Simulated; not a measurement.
System: Fe₂PO₅, space group I4_1/amd, 16 atoms in the cell, a database entry, rescaled.

```cif
data_structure
_symmetry_space_group_name_H-M 'I4_1/amd:1'
_symmetry_Int_Tables_number 141
_cell_length_a 5.3786
_cell_length_b 5.3786
_cell_length_c 12.5564
_cell_angle_alpha 90.000
_cell_angle_beta 90.000
_cell_angle_gamma 90.000
_cell_volume 363.24
loop_
_atom_site_label
_atom_site_type_symbol
_atom_site_symmetry_multiplicity
_atom_site_Wyckoff_symbol
_atom_site_fract_x
_atom_site_fract_y
_atom_site_fract_z
_atom_site_occupancy
Fe1 Fe 8 d 0.50000 0.25000 0.12500 1
P1 P 4 a 0.00000 0.50000 0.25000 1
O1 O 16 h 0.50000 0.74500 0.43250 1
O2 O 4 b 0.00000 0.00000 0.50000 1
```

Computed with an electronic-structure code: DFT with PBE, PAW plane waves, Ueff = 2.67 eV on Fe d, spin-polarised, 4×4×5 k mesh, 420 eV cutoff.

What Bader charges does it give?

The Bader charges are P +3.71 e, Fe +1.67 e and O from −1.46 to −1.21 e. Summed over the cell, P gives up most (7.4 e) and O takes most (14.1 e). The charges of the O atoms differ by up to 0.25 e, so they sit on unlike sites. The largest moments sit on Fe, up to 3.9 μB, 2 up and 2 down; the cell's net moment is 0.0 μB.

The atoms aren't at rest in this cell (largest force 1.4 eV/Å), so the relaxed material can differ.

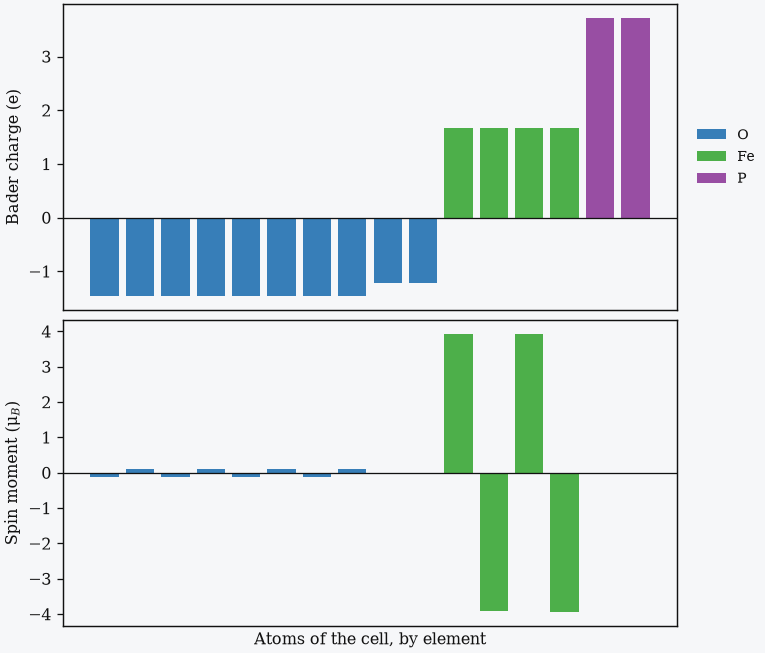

Bader charges of the atoms (positive: electrons lost), with their spin moments below.

Cost: the run behind this (16 atoms in its input) took 3.8 min of wall time on 2 threads (processor not recorded). The program was a development build.
